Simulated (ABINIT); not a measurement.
## Run report: SiO2, geometry relaxation (part 3 of 4)

SiO2 (P4₃2₁2, 12 atoms in the cell); Kohn-Sham DFT of a periodic cell, LDA, JTH PAW LDA v2.0, no spin polarisation (ABINIT 10.8.3); cutoff 625.86 eV, 3×3×2 k-mesh, fermi-dirac of 0.05 eV. The structure derives from a Materials Project entry.

Geometry of the input (Å; fractional positions):
```
4.9756  0.0000  0.0000
0.0000  4.9756  0.0000
0.0000  0.0000  6.9009
Si 0.8032  0.8032  0.5000
Si 0.6968  0.3032  0.2500
Si 0.3032  0.6968  0.7500
Si 0.1968  0.1968  0.0000
O  0.7618  0.1104  0.4320
O  0.8896  0.2382  0.0680
O  0.1104  0.7618  0.5680
O  0.2618  0.3896  0.8180
O  0.2382  0.8896  0.9320
O  0.7382  0.6104  0.3180
O  0.3896  0.2618  0.1820
O  0.6104  0.7382  0.6820
```

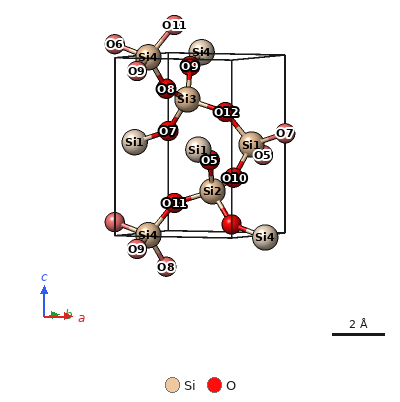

*The geometry at step 1 of the log (ball-and-stick view of the cell of the calculation, seen at an oblique angle; neighbours outside the cell are drawn fainter; atoms are numbered from 1 in the order of the input).*

Log, continued
```
 ------------------------------------------------
 Atom  Sphere_radius  Integrated_density
    1        1.90945          2.05012979
    2        1.90945          2.05317173
    3        1.90945          2.05317173
    4        1.90945          2.05012979
    5        1.41465          4.72588228
    6        1.41465          4.72588228
    7        1.41465          4.72588228
    8        1.41465          4.72332054
    9        1.41465          4.72588228
   10        1.41465          4.72332054
   11        1.41465          4.72332054
   12        1.41465          4.72332054

---OUTPUT-----------------------------------------------------------------------

 Cartesian coordinates (xcart) [bohr]
  7.51708927637245E+00  7.51708927637246E+00  6.49231679006546E+00
  6.52168428720315E+00  2.83749808851392E+00  3.24615839503273E+00
  2.83749808851392E+00  6.52168428720315E+00  9.73847518509819E+00
  1.84209309934461E+00  1.84209309934461E+00 -1.12210007114828E-19
  7.12945464036156E+00  1.02962062615468E+00  5.60496921048639E+00
  8.32956174956239E+00  2.22972773535551E+00  8.87347579579068E-01
  1.02962062615468E+00  7.12945464036156E+00  7.37966436964453E+00
  2.44986345250302E+00  3.64997056170386E+00  1.06258227646773E+01
  2.22972773535551E+00  8.32956174956239E+00  1.20972860005519E+01
  6.90931892321405E+00  5.70921181401322E+00  4.13350597461180E+00
  3.64997056170386E+00  2.44986345250302E+00  2.35881081545366E+00
  5.70921181401321E+00  6.90931892321405E+00  8.85112760551912E+00
 Reduced coordinates (xred)
  8.03177988696531E-01  8.03177988696531E-01  5.00000000000000E-01
  6.96822011303469E-01  3.03177988696531E-01  2.50000000000000E-01
  3.03177988696531E-01  6.96822011303469E-01  7.50000000000000E-01
  1.96822011303469E-01  1.96822011303469E-01 -8.64175384098108E-21
  7.61760413907451E-01  1.10011813513335E-01  4.31661715819468E-01
  8.89988186486665E-01  2.38239586092549E-01  6.83382841805322E-02
  1.10011813513335E-01  7.61760413907451E-01  5.68338284180532E-01
  2.61760413907451E-01  3.89988186486665E-01  8.18338284180532E-01
  2.38239586092549E-01  8.89988186486665E-01  9.31661715819468E-01
  7.38239586092549E-01  6.10011813513335E-01  3.18338284180532E-01
  3.89988186486665E-01  2.61760413907451E-01  1.81661715819468E-01
  6.10011813513335E-01  7.38239586092549E-01  6.81661715819468E-01
 Cartesian forces (fcart) [Ha/bohr]; max,rms= 1.99015E-04 1.30989E-04 (free atoms)
 -1.66678692784229E-04 -1.66678692784229E-04 -0.00000000000000E+00
  1.66678692784229E-04 -1.66678692784229E-04 -0.00000000000000E+00
 -1.66678692784229E-04  1.66678692784229E-04 -0.00000000000000E+00
  1.66678692784229E-04  1.66678692784229E-04 -0.00000000000000E+00
  1.99014920396299E-04 -5.74660472436073E-05 -8.07516300152005E-05
  5.74660472436073E-05 -1.99014920396299E-04  8.07516300152005E-05
 -5.74660472436073E-05  1.99014920396299E-04  8.07516300152005E-05
  1.99014920396299E-04  5.74660472436073E-05  8.07516300152005E-05
 -1.99014920396299E-04  5.74660472436073E-05 -8.07516300152005E-05
 -1.99014920396299E-04 -5.74660472436073E-05  8.07516300152005E-05
  5.74660472436073E-05  1.99014920396299E-04 -8.07516300152005E-05
 -5.74660472436073E-05 -1.99014920396299E-04 -8.07516300152005E-05
 Gradient of E wrt nuclear positions in reduced coordinates (gred)
  1.55997628391372E-03  1.55997628391372E-03  0.00000000000000E+00
 -1.55997628391372E-03  1.55997628391372E-03 -0.00000000000000E+00
  1.55997628391372E-03 -1.55997628391372E-03 -0.00000000000000E+00
 -1.55997628391372E-03 -1.55997628391372E-03 -0.00000000000000E+00
 -1.86261693547778E-03  5.37835216564494E-04  1.04853032674568E-03
 -5.37835216564494E-04  1.86261693547778E-03 -1.04853032674568E-03
  5.37835216564494E-04 -1.86261693547778E-03 -1.04853032674568E-03
 -1.86261693547778E-03 -5.37835216564494E-04 -1.04853032674568E-03
  1.86261693547778E-03 -5.37835216564494E-04  1.04853032674568E-03
  1.86261693547778E-03  5.37835216564494E-04 -1.04853032674568E-03
 -5.37835216564494E-04 -1.86261693547778E-03  1.04853032674568E-03
  5.37835216564494E-04  1.86261693547778E-03  1.04853032674568E-03
 Scale of Primitive Cell (acell) [bohr]
  9.35918237571707E+00  9.35918237571707E+00  1.29846335801309E+01
 Real space primitive translations (rprimd) [bohr]
  9.35918237571707E+00  0.00000000000000E+00  0.00000000000000E+00
  0.00000000000000E+00  9.35918237571707E+00  0.00000000000000E+00
  0.00000000000000E+00  0.00000000000000E+00  1.29846335801309E+01
 Unitary Cell Volume (ucvol) [Bohr^3]=  1.13737982093399E+03
 Angles (23,13,12)= [degrees]
  9.00000000000000E+01  9.00000000000000E+01  9.00000000000000E+01
 Lengths [Bohr]
  9.35918237571707E+00  9.35918237571707E+00  1.29846335801309E+01
 Stress tensor in cartesian coordinates (strten) [Ha/bohr^3]
  2.29857117940019E-07  0.00000000000000E+00  0.00000000000000E+00
  0.00000000000000E+00  2.29857117939151E-07  0.00000000000000E+00
  0.00000000000000E+00  0.00000000000000E+00 -4.21272135788745E-06
 Total energy (etotal) [Ha]= -1.45899411593770E+02

 Difference of energy with previous step (new-old):
           Absolute (Ha)=-1.34785E-04
           Relative     =-9.23825E-07

 At Broyd/MD step   3, gradients are converged :
  max grad (force/stress) = 4.2127E-04 < tolmxf= 5.0000E-04 ha/bohr (free atoms)

================================================================================

 ----iterations are completed or convergence reached----

 Mean square residual over all n,k,spin=   94.569E-10; max=  21.350E-07
 reduced coordinates (array xred) for   12 atoms
       0.803177988697      0.803177988697      0.500000000000
       0.696822011303      0.303177988697      0.250000000000
       0.303177988697      0.696822011303      0.750000000000
       0.196822011303      0.196822011303     -0.000000000000
       0.761760413907      0.110011813513      0.431661715819
       0.889988186487      0.238239586093      0.068338284181
       0.110011813513      0.761760413907      0.568338284181
       0.261760413907      0.389988186487      0.818338284181
       0.238239586093      0.889988186487      0.931661715819
       0.738239586093      0.610011813513      0.318338284181
       0.389988186487      0.261760413907      0.181661715819
       0.610011813513      0.738239586093      0.681661715819
 rms dE/dt=  1.2729E-03; max dE/dt=  1.8626E-03; dE/dt below (all hartree)
    1       0.001559976284      0.001559976284      0.000000000000
    2      -0.001559976284      0.001559976284      0.000000000000
    3       0.001559976284     -0.001559976284      0.000000000000
    4      -0.001559976284     -0.001559976284      0.000000000000
    5      -0.001862616935      0.000537835217      0.001048530327
    6      -0.000537835217      0.001862616935     -0.001048530327
    7       0.000537835217     -0.001862616935     -0.001048530327
    8      -0.001862616935     -0.000537835217     -0.001048530327
    9       0.001862616935     -0.000537835217      0.001048530327
   10       0.001862616935      0.000537835217     -0.001048530327
   11      -0.000537835217     -0.001862616935      0.001048530327
   12       0.000537835217      0.001862616935      0.001048530327

 cartesian coordinates (angstrom) at end:
    1      3.97787233468099     3.97787233468099     3.43558608893482
    2      3.45112669915080     1.50153932340373     1.71779304446741
    3      1.50153932340373     3.45112669915080     5.15337913340222
    4      0.97479368787353     0.97479368787353    -0.00000000000000
    5      3.77274491928651     0.54485177086710     2.96602197199020
    6      4.40781425168742     1.17992110326802     0.46956411694462
    7      0.54485177086710     3.77274491928651     3.90515020587944
    8      1.29641190800924     1.93148124041016     5.62294325034685
    9      1.17992110326802     4.40781425168743     6.40160806092501
   10      3.65625411454528     3.02118478214436     2.18735716141203
   11      1.93148124041016     1.29641190800924     1.24822892752279
   12      3.02118478214436     3.65625411454528     4.68381501645760

 cartesian forces (hartree/bohr) at end:
    1     -0.00016667869278    -0.00016667869278    -0.00000000000000
    2      0.00016667869278    -0.00016667869278    -0.00000000000000
    3     -0.00016667869278     0.00016667869278    -0.00000000000000
    4      0.00016667869278     0.00016667869278    -0.00000000000000
    5      0.00019901492040    -0.00005746604724    -0.00008075163002
    6      0.00005746604724    -0.00019901492040     0.00008075163002
    7     -0.00005746604724     0.00019901492040     0.00008075163002
    8      0.00019901492040     0.00005746604724     0.00008075163002
    9     -0.00019901492040     0.00005746604724    -0.00008075163002
   10     -0.00019901492040    -0.00005746604724     0.00008075163002
   11      0.00005746604724     0.00019901492040    -0.00008075163002
   12     -0.00005746604724    -0.00019901492040    -0.00008075163002
 frms,max,avg= 1.3098931E-04 1.9901492E-04   0.000E+00  0.000E+00  0.000E+00 h/b

 cartesian forces (eV/Angstrom) at end:
    1     -0.00857096299303    -0.00857096299303    -0.00000000000000
    2      0.00857096299303    -0.00857096299303    -0.00000000000000
    3     -0.00857096299303     0.00857096299303    -0.00000000000000
    4      0.00857096299303     0.00857096299303    -0.00000000000000
    5      0.01023375867235    -0.00295502296096    -0.00415241577028
    6      0.00295502296096    -0.01023375867235     0.00415241577028
    7     -0.00295502296096     0.01023375867235     0.00415241577028
    8      0.01023375867235     0.00295502296096     0.00415241577028
    9     -0.01023375867235     0.00295502296096    -0.00415241577028
   10     -0.01023375867235    -0.00295502296096     0.00415241577028
   11      0.00295502296096     0.01023375867235    -0.00415241577028
   12     -0.00295502296096    -0.01023375867235    -0.00415241577028
 frms,max,avg= 6.7357412E-03 1.0233759E-02   0.000E+00  0.000E+00  0.000E+00 e/A
 length scales=  9.359182375717  9.359182375717 12.984633580131 bohr
              =  4.952666022555  4.952666022555  6.871172177870 angstroms
 Fermi (or HOMO) energy (hartree) =   0.14936   Average Vxc (hartree)=  -0.33358
 Eigenvalues (hartree) for nkpt=   6  k points:
 kpt#   1, nband= 40, wtk=  0.05556, kpt=  0.0000  0.0000  0.0000 (reduced coord)
  -0.71088   -0.67592   -0.67592   -0.63034   -0.62870   -0.62854   -0.62810   -0.62810
  -0.35363   -0.27451   -0.27451   -0.21742   -0.21285   -0.21285   -0.19387   -0.18775
  -0.11286   -0.11214   -0.11214   -0.09118   -0.08658   -0.07600   -0.06722   -0.06634
  -0.06634   -0.04982   -0.04982   -0.04736   -0.02591   -0.01163   -0.01163   -0.00071
   0.20343    0.31623    0.31623    0.33630    0.33630    0.34736    0.36509    0.39936
      occupation numbers for kpt#   1
   2.00000    2.00000    2.00000    2.00000    2.00000    2.00000    2.00000    2.00000
   2.00000    2.00000    2.00000    2.00000    2.00000    2.00000    2.00000    2.00000
   2.00000    2.00000    2.00000    2.00000    2.00000    2.00000    2.00000    2.00000
   2.00000    2.00000    2.00000    2.00000    2.00000    2.00000    2.00000    2.00000
   0.00000    0.00000    0.00000    0.00000    0.00000    0.00000    0.00000    0.00000
 prteigrs : prtvol=0 or 1, do not print more k-points.

--- !EnergyTerms
iteration_state     : {dtset: 1, itime: 3, icycle: 1, }
comment             : Components of total free energy in Hartree
kinetic             :  6.85922573504383E+01
hartree             :  5.98013257899602E+01
xc                  : -3.31121866106298E+01
Ewald energy        : -8.18745145294705E+01
psp_core            :  2.92812785491444E+00
local_psp           : -1.77858969508774E+02
PAW spherical_terms :  1.56245548435668E+01
internal            : -1.45899404809995E+02
'-kT*entropy'       :  4.57667721359755E-15
total_energy        : -1.45899404809995E+02
total_energy_eV     : -3.97012505734350E+03
...

--- !EnergyTermsDC
iteration_state     : {dtset: 1, itime: 3, icycle: 1, }
comment             : '"Double-counting" decomposition of free energy'
band_energy         : -1.63011437748479E+01
Ewald energy        : -8.18745145294705E+01
psp_core            :  2.92812785491444E+00
xc_dc               : -5.51208173999534E+01
PAW spherical_terms :  4.46893625558701E+00
internal            : -1.45899411593770E+02
'-kT*entropy'       :  4.57667721359755E-15
total_energy_dc     : -1.45899411593770E+02
total_energy_dc_eV  : -3.97012524193944E+03
...

--- !EnergyTermsWithPAWCore
iteration_state     : {dtset: 1, itime: 3, icycle: 1, }
comment             : 'Components of total free energy, including PAW core contributions'
Total energy        : -1.75532493236145E+03
Total energy DC     : -1.75532493914522E+03
Total energy (eV)   : -4.77648247216878E+04
Total energy DC (eV): -4.77648249062837E+04
...

 rms coord change=  2.5378E-04   atom, delta coord (reduced):
     1       -0.000068571303     -0.000068571303      0.000000000000
     2        0.000068571303     -0.000068571303      0.000000000000
     3       -0.000068571303      0.000068571303      0.000000000000
     4        0.000068571303      0.000068571303     -0.000000000000
     5        0.000002783907     -0.000375256487     -0.000379844181
     6        0.000375256487     -0.000002783907      0.000379844181
     7       -0.000375256487      0.000002783907      0.000379844181
     8        0.000002783907      0.000375256487      0.000379844181
     9       -0.000002783907      0.000375256487     -0.000379844181
    10       -0.000002783907     -0.000375256487      0.000379844181
    11        0.000375256487      0.000002783907     -0.000379844181
    12       -0.000375256487     -0.000002783907     -0.000379844181

 Cartesian components of stress tensor (hartree/bohr^3)
  sigma(1 1)=  2.29857118E-07  sigma(3 2)=  0.00000000E+00
  sigma(2 2)=  2.29857118E-07  sigma(3 1)=  0.00000000E+00
  sigma(3 3)= -4.21272136E-06  sigma(2 1)=  0.00000000E+00

-Cartesian components of stress tensor (GPa)         [Pressure=  3.6806E-02 GPa]
- sigma(1 1)=  6.76262989E-03  sigma(3 2)=  0.00000000E+00
- sigma(2 2)=  6.76262989E-03  sigma(3 1)=  0.00000000E+00
- sigma(3 3)= -1.23942541E-01  sigma(2 1)=  0.00000000E+00

== END DATASET(S) ==============================================================
================================================================================

 -outvars: echo values of variables after computation  --------
            acell      9.3591823757E+00  9.3591823757E+00  1.2984633580E+01 Bohr
           etotal     -1.4589941159E+02
            fcart     -1.6667869278E-04 -1.6667869278E-04 -0.0000000000E+00
                       1.6667869278E-04 -1.6667869278E-04 -0.0000000000E+00
                      -1.6667869278E-04  1.6667869278E-04 -0.0000000000E+00
                       1.6667869278E-04  1.6667869278E-04 -0.0000000000E+00
                       1.9901492040E-04 -5.7466047244E-05 -8.0751630015E-05
                       5.7466047244E-05 -1.9901492040E-04  8.0751630015E-05
                      -5.7466047244E-05  1.9901492040E-04  8.0751630015E-05
                       1.9901492040E-04  5.7466047244E-05  8.0751630015E-05
                      -1.9901492040E-04  5.7466047244E-05 -8.0751630015E-05
                      -1.9901492040E-04 -5.7466047244E-05  8.0751630015E-05
                       5.7466047244E-05  1.9901492040E-04 -8.0751630015E-05
                      -5.7466047244E-05 -1.9901492040E-04 -8.0751630015E-05
           strten      2.2985711794E-07  2.2985711794E-07 -4.2127213579E-06
                       0.0000000000E+00  0.0000000000E+00  0.0000000000E+00
           xangst      3.9778723347E+00  3.9778723347E+00  3.4355860889E+00
                       3.4511266992E+00  1.5015393234E+00  1.7177930445E+00
                       1.5015393234E+00  3.4511266992E+00  5.1533791334E+00
                       9.7479368787E-01  9.7479368787E-01 -5.9378978560E-20
                       3.7727449193E+00  5.4485177087E-01  2.9660219720E+00
                       4.4078142517E+00  1.1799211033E+00  4.6956411694E-01
                       5.4485177087E-01  3.7727449193E+00  3.9051502059E+00
                       1.2964119080E+00  1.9314812404E+00  5.6229432503E+00
                       1.1799211033E+00  4.4078142517E+00  6.4016080609E+00
                       3.6562541145E+00  3.0211847821E+00  2.1873571614E+00
                       1.9314812404E+00  1.2964119080E+00  1.2482289275E+00
                       3.0211847821E+00  3.6562541145E+00  4.6838150165E+00
             xred      8.0317798870E-01  8.0317798870E-01  5.0000000000E-01
                       6.9682201130E-01  3.0317798870E-01  2.5000000000E-01
                       3.0317798870E-01  6.9682201130E-01  7.5000000000E-01
                       1.9682201130E-01  1.9682201130E-01 -8.6417538410E-21
                       7.6176041391E-01  1.1001181351E-01  4.3166171582E-01
                       8.8998818649E-01  2.3823958609E-01  6.8338284181E-02
                       1.1001181351E-01  7.6176041391E-01  5.6833828418E-01
                       2.6176041391E-01  3.8998818649E-01  8.1833828418E-01
                       2.3823958609E-01  8.8998818649E-01  9.3166171582E-01
                       7.3823958609E-01  6.1001181351E-01  3.1833828418E-01
                       3.8998818649E-01  2.6176041391E-01  1.8166171582E-01
                       6.1001181351E-01  7.3823958609E-01  6.8166171582E-01
 Calculation completed.
```

Trajectory as extended XYZ (Å, eV, eV/Å), 3 frames, from step=0 to step=2
```
12
Lattice="4.9756 0.0000 0.0000 0.0000 4.9756 0.0000 0.0000 0.0000 6.9009" Properties=species:S:1:pos:R:3:forces:R:3 step=0 energy=-3970.10450
Si    3.9966    3.9966    3.4504   -0.0171  -0.0171   0.0000
Si    3.4668    1.5088    1.7252    0.0171  -0.0171   0.0000
Si    1.5088    3.4668    5.1757   -0.0171   0.0171   0.0000
Si    0.9790    0.9790    0.0000    0.0171   0.0171   0.0000
O     3.7902    0.5492    2.9815   -0.0064  -0.0990  -0.1469
O     4.4263    1.1854    0.4690    0.0990   0.0064   0.1469
O     0.5492    3.7902    3.9194   -0.0990  -0.0064   0.1469
O     1.3024    1.9386    5.6446   -0.0064   0.0990   0.1469
O     1.1854    4.4263    6.4319    0.0064   0.0990  -0.1469
O     3.6732    3.0370    2.1942    0.0064  -0.0990   0.1469
O     1.9386    1.3024    1.2562    0.0990  -0.0064  -0.1469
O     3.0370    3.6732    4.7067   -0.0990   0.0064  -0.1469
12
Lattice="4.9625 0.0000 0.0000 0.0000 4.9625 0.0000 0.0000 0.0000 6.8832" Properties=species:S:1:pos:R:3:forces:R:3 step=1 energy=-3970.12157
Si    3.9859    3.9859    3.4416   -0.0093  -0.0093   0.0000
Si    3.4578    1.5047    1.7208    0.0093  -0.0093   0.0000
Si    1.5047    3.4578    5.1624   -0.0093   0.0093   0.0000
Si    0.9766    0.9766    0.0000    0.0093   0.0093   0.0000
O     3.7802    0.5468    2.9723    0.0045  -0.0476  -0.0623
O     4.4157    1.1823    0.4693    0.0476  -0.0045   0.0623
O     0.5468    3.7802    3.9109   -0.0476   0.0045   0.0623
O     1.2989    1.9345    5.6317    0.0045   0.0476   0.0623
O     1.1823    4.4157    6.4139   -0.0045   0.0476  -0.0623
O     3.6636    3.0280    2.1901   -0.0045  -0.0476   0.0623
O     1.9345    1.2989    1.2515    0.0476   0.0045  -0.0623
O     3.0280    3.6636    4.6931   -0.0476  -0.0045  -0.0623
12
Lattice="4.9527 0.0000 0.0000 0.0000 4.9527 0.0000 0.0000 0.0000 6.8712" Properties=species:S:1:pos:R:3:forces:R:3 step=2 energy=-3970.12524
Si    3.9779    3.9779    3.4356   -0.0086  -0.0086   0.0000
Si    3.4511    1.5015    1.7178    0.0086  -0.0086   0.0000
Si    1.5015    3.4511    5.1534   -0.0086   0.0086   0.0000
Si    0.9748    0.9748    0.0000    0.0086   0.0086   0.0000
O     3.7727    0.5449    2.9660    0.0102  -0.0030  -0.0042
O     4.4078    1.1799    0.4696    0.0030  -0.0102   0.0042
O     0.5449    3.7727    3.9051   -0.0030   0.0102   0.0042
O     1.2964    1.9315    5.6229    0.0102   0.0030   0.0042
O     1.1799    4.4078    6.4016   -0.0102   0.0030  -0.0042
O     3.6563    3.0212    2.1874   -0.0102  -0.0030   0.0042
O     1.9315    1.2964    1.2482    0.0030   0.0102  -0.0042
O     3.0212    3.6563    4.6838   -0.0030  -0.0102  -0.0042
```

The LDA cell relaxation behind this (12 atoms in its input) took 6.2 min (wall time) on one thread of Intel Xeon Platinum 8259CL (Skylake/Cascade Lake). Launch command: `abinit run.abi > log 2>&1`. The host was shared with other jobs.
